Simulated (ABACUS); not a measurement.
# Run report: PtTe2, single-point calculation (part 2 of 2)

The same run, continued: PtTe2 (3 atoms in the cell); Kohn-Sham DFT of a periodic cell, PBE, GBRV ultrasoft 1.5 PBE, no spin polarisation (ABACUS 3.10.1); cutoff 544.23 eV, 6×6×4 k-mesh, fermi-dirac of 0.05 eV. The structure derives from an entry of the Crystallography Open Database. It belongs to a series of runs on one base structure; here: pseudo_set = GBRV ultrasoft 1.5 PBE.

Geometry of the input (Å; fractional positions):
```
4.0100  0.0000  0.0000
-2.0050  3.4728  0.0000
0.0000  0.0000  5.2010
Pt 0.0000  0.0000  0.0000
Te 0.6667  0.3333  0.7500
Te 0.3333  0.6667  0.2500
```

## Log, continued
```
 number of pseudo atomic orbitals for Te is 2
WARNING: norm of atomic wavefunction # 2 of atomic type Te is 0.999973, renormalized

 -------------------------------------------
 SELF-CONSISTENT
 -------------------------------------------
                                 init_chg = atomic

 PW ALGORITHM --------------- ION=   1  ELEC=   1--------------------------------

 Density error is 1.87739936352
                          Error Threshold = 0.01
----------------------------------------------------------
     Energy           Rydberg                 eV
----------------------------------------------------------
 E_KohnSham     -262.7493163356      -3574.8878477682
 E_Harris       -281.4263854664      -3829.0024098881
 E_Fermi        0.9386647254         12.7711887767
----------------------------------------------------------

 PW ALGORITHM --------------- ION=   1  ELEC=   2--------------------------------

 Density error is 3.09453482184
                          Error Threshold = 0.00670499772686
----------------------------------------------------------
     Energy           Rydberg                 eV
----------------------------------------------------------
 E_KohnSham     -263.3764232335      -3583.4200748348
 E_Harris       -241.1434814726      -3280.9253835842
 E_Fermi        0.8053621622         10.9575143590
----------------------------------------------------------

 PW ALGORITHM --------------- ION=   1  ELEC=   3--------------------------------

 Density error is 0.0591031844299
                          Error Threshold = 0.00670499772686
----------------------------------------------------------
     Energy           Rydberg                 eV
----------------------------------------------------------
 E_KohnSham     -263.7396938637      -3588.3626253218
 E_Harris       -260.6008069430      -3545.6558778226
 E_Fermi        0.8351104805         11.3622609941
----------------------------------------------------------

 PW ALGORITHM --------------- ION=   1  ELEC=   4--------------------------------

 Density error is 0.0118550757586
                          Error Threshold = 0.000211082801535
----------------------------------------------------------
     Energy           Rydberg                 eV
----------------------------------------------------------
 E_KohnSham     -263.7546900989      -3588.5666595687
 E_Harris       -265.1817702559      -3607.9830812068
 E_Fermi        0.8426005123         11.4641681053
----------------------------------------------------------

 PW ALGORITHM --------------- ION=   1  ELEC=   5--------------------------------

 Density error is 0.000388409703167
                          Error Threshold = 4.23395562809e-05
----------------------------------------------------------
     Energy           Rydberg                 eV
----------------------------------------------------------
 E_KohnSham     -263.7570899389      -3588.5993110677
 E_Harris       -263.4950735064      -3585.0343946161
 E_Fermi        0.8391436630         11.4171352575
----------------------------------------------------------

 PW ALGORITHM --------------- ION=   1  ELEC=   6--------------------------------

 Density error is 3.88755703903e-05
                          Error Threshold = 1.38717751131e-06
----------------------------------------------------------
     Energy           Rydberg                 eV
----------------------------------------------------------
 E_KohnSham     -263.7571205478      -3588.5997275225
 E_Harris       -263.6726516466      -3587.4504691629
 E_Fermi        0.8398791011         11.4271414057
----------------------------------------------------------

 PW ALGORITHM --------------- ION=   1  ELEC=   7--------------------------------

 Density error is 1.83442696813e-05
                          Error Threshold = 1.38841322823e-07
----------------------------------------------------------
     Energy           Rydberg                 eV
----------------------------------------------------------
 E_KohnSham     -263.7571338046      -3588.5999078915
 E_Harris       -263.8144019893      -3589.3790815176
 E_Fermi        0.8401446052         11.4307537743
----------------------------------------------------------

 PW ALGORITHM --------------- ION=   1  ELEC=   8--------------------------------

 Density error is 4.83223823769e-08
                          Error Threshold = 6.55152488618e-08
----------------------------------------------------------
     Energy           Rydberg                 eV
----------------------------------------------------------
 E_KohnSham     -263.7571370395      -3588.5999519043
 E_Harris       -263.7544226872      -3588.5630212463
 E_Fermi        0.8400244899         11.4291195220
----------------------------------------------------------

 PW ALGORITHM --------------- ION=   1  ELEC=   9--------------------------------

 Density error is 1.37233362468e-09
                          Error Threshold = 1.72579937061e-10
----------------------------------------------------------
     Energy           Rydberg                 eV
----------------------------------------------------------
 E_KohnSham     -263.7571371358      -3588.5999532142
 E_KS(sigma->0) -263.7568845712      -3588.5965168969
 E_Harris       -263.7569417201      -3588.5972944469
 E_band         -9.1853645874        -124.9732965957
 E_one_elec     -96.3759550715       -1311.2621391649
 E_Hartree      63.3683450921        862.1705660827
 E_xc           -85.9837057780       -1169.8683337366
 E_Ewald        -144.7653162492      -1969.6331737606
 E_entropy(-TS) -0.0005051292        -0.0068726347
 E_descf        0.0000000000         0.0000000000
 E_exx          0.0000000000         0.0000000000
 E_Fermi        0.8400396224         11.4293254105
----------------------------------------------------------

 charge density convergence is achieved
 final etot is -3588.5999532 eV
 EFERMI = 11.42932541 eV
The vacuum level is 12.84366124 eV

 STATE ENERGY(eV) AND OCCUPATIONS    NSPIN == 1
 1/6 kpoint (Cartesian) = 0.0000 0.0000 0.0000 (2125 pws)
       1       -42.2965      0.0138889
       2       -42.2965      0.0138889
       3       -42.1746      0.0138889
       4       -2.93872      0.0138889
       5       0.618747      0.0138889
       6        4.48672      0.0138889
       7        5.27124      0.0138889
       8        5.27124      0.0138889
       9        7.37295      0.0138889
      10        7.37295      0.0138889
      11        8.66950      0.0138889
      12        10.7898      0.0138889
      13        10.7898      0.0138889
      14        12.5466    2.74459e-12
      15        12.5466    2.74459e-12
      16        12.7388    5.87585e-14
      17        14.0575    2.06207e-25
      18        15.8236    9.43387e-41

 2/6 kpoint (Cartesian) = -0.041563 0.023996 0.0000 (2095 pws)
       1       -42.2977      0.0833333
       2       -42.2967      0.0833333
       3       -42.1743      0.0833333
       4       -2.62663      0.0833333
       5       0.432205      0.0833333
       6        4.81700      0.0833333
       7        5.44751      0.0833333
       8        5.51379      0.0833333
       9        7.07013      0.0833333
      10        7.24851      0.0833333
      11        8.24598      0.0833333
      12        9.50841      0.0833333
      13        10.0774      0.0833333
      14        11.2366      0.0816060
      15        12.9772    2.99322e-15
      16        13.0414    8.29153e-16
      17        15.2682    3.77641e-35
      18        16.4040    5.14145e-45

 3/6 kpoint (Cartesian) = -0.083126 0.047993 0.0000 (2093 pws)
       1       -42.3002      0.0833333
       2       -42.2973      0.0833333
       3       -42.1739      0.0833333
       4       -1.78934      0.0833333
       5     -0.0222512      0.0833333
       6        5.17598      0.0833333
       7        5.82887      0.0833333
       8        5.87526      0.0833333
       9        6.43856      0.0833333
      10        7.18721      0.0833333
      11        7.75888      0.0833333
      12        8.70709      0.0833333
      13        8.85770      0.0833333
      14        9.56182      0.0833333
      15        12.2693    4.21257e-09
      16        13.7328    8.18166e-22
      17        14.9528    2.07004e-32
      18        17.1977    6.56855e-52

 4/6 kpoint (Cartesian) = 0.12469 0.21597 0.0000 (2062 pws)
       1       -42.3014      0.0416667
       2       -42.2976      0.0416667
       3       -42.1736      0.0416667
       4      -0.911005      0.0416667
       5      -0.616751      0.0416667
       6        4.41974      0.0416667
       7        5.99635      0.0416667
       8        6.34837      0.0416667
       9        7.47197      0.0416667
      10        7.70094      0.0416667
      11        7.74050      0.0416667
      12        7.82193      0.0416667
      13        7.91247      0.0416667
      14        8.48570      0.0416667
      15        11.6307    0.000729679
      16        14.0212    1.27994e-24
      17        15.0586    1.24775e-33
      18        16.6629    1.45113e-47

 5/6 kpoint (Cartesian) = -0.041563 0.071989 0.0000 (2095 pws)
       1       -42.2993      0.0833333
       2       -42.2974      0.0833333
       3       -42.1740      0.0833333
       4       -2.05028      0.0833333
       5       0.135982      0.0833333
       6        5.35521      0.0833333
       7        5.75135      0.0833333
       8        5.80855      0.0833333
       9        6.31663      0.0833333
      10        6.98523      0.0833333
      11        7.74921      0.0833333
      12        8.78557      0.0833333
      13        8.91538      0.0833333
      14        11.2910      0.0783990
      15        12.0870    1.61567e-07
      16        13.0181    1.32106e-15
      17        15.1953    1.62174e-34
      18        16.6301    5.59587e-47

 6/6 kpoint (Cartesian) = 0.12469 0.16797 0.0000 (2079 pws)
       1       -42.3008       0.166667
       2       -42.2983       0.166667
       3       -42.1737       0.166667
       4       -1.14289       0.166667
       5      -0.321669       0.166667
       6        4.71939       0.166667
       7        5.75794       0.166667
       8        6.14399       0.166667
       9        6.49230       0.166667
      10        7.04499       0.166667
      11        7.70890       0.166667
      12        8.38821       0.166667
      13        8.46166       0.166667
      14        9.95988       0.166667
      15        11.5840     0.00722760
      16        12.5741    1.89692e-11
      17        14.6797    9.75442e-30
      18        16.5773    3.21441e-46

------------------------------------------------------------------------------------------
 TOTAL-FORCE (eV/Angstrom)
------------------------------------------------------------------------------------------
                       Pt1         0.0000000000         0.0000000000         0.0000000000
                       Te1         0.0000000000         0.0000000000        -1.2492411598
                       Te2         0.0000000000         0.0000000000         1.2492411598
------------------------------------------------------------------------------------------

----------------------------------------------------------------
 TOTAL-STRESS (KBAR)
----------------------------------------------------------------
       103.2475548289        -0.0000000000         0.0000000000
        -0.0000000000       103.2475548274         0.0000000000
         0.0000000000        -0.0000000000        82.4130332260
----------------------------------------------------------------
 TOTAL-PRESSURE: 96.302714 KBAR

 --------------------------------------------
 !FINAL_ETOT_IS -3588.5999532142236603 eV
 --------------------------------------------
```

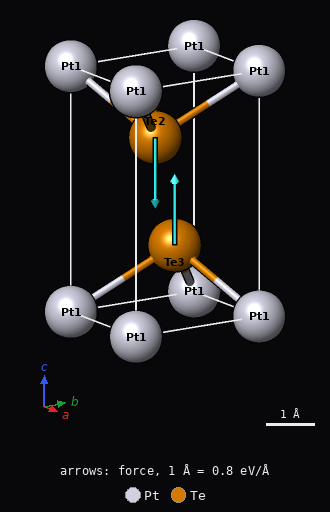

Fig. 1: Forces on the atoms as teal arrows (ball-and-stick view of the cell of the calculation, seen slightly off an axis; atoms are numbered from 1 in the order of the input). The largest act on Te2, Te3 (1.25 eV/Å). The geometry is not a stationary point of this energy.

## Key numbers

| quantity | value |
| --- | --- |
| outcome | converged |
| space group (tolerance 0.01 Å) | P-3m1 (164) |
| electrons treated | 28 |
| free energy | −3588.6000 eV |
| Fermi energy | 11.429 eV |
| gap on the k-point mesh | none (metallic) |
| pressure | 9.63 GPa |
| largest force (length of the vector) | 1.249 eV/Å |
| hardware | 4 threads of Intel Xeon @ 2.50GHz (Skylake/Cascade Lake), 128 GiB of memory available, shared host |

## Remarks

Spin–orbit coupling is left out, which matters for Pt. The cell is under a pressure of 9.6 GPa at this level, so it is not at its volume of zero pressure.
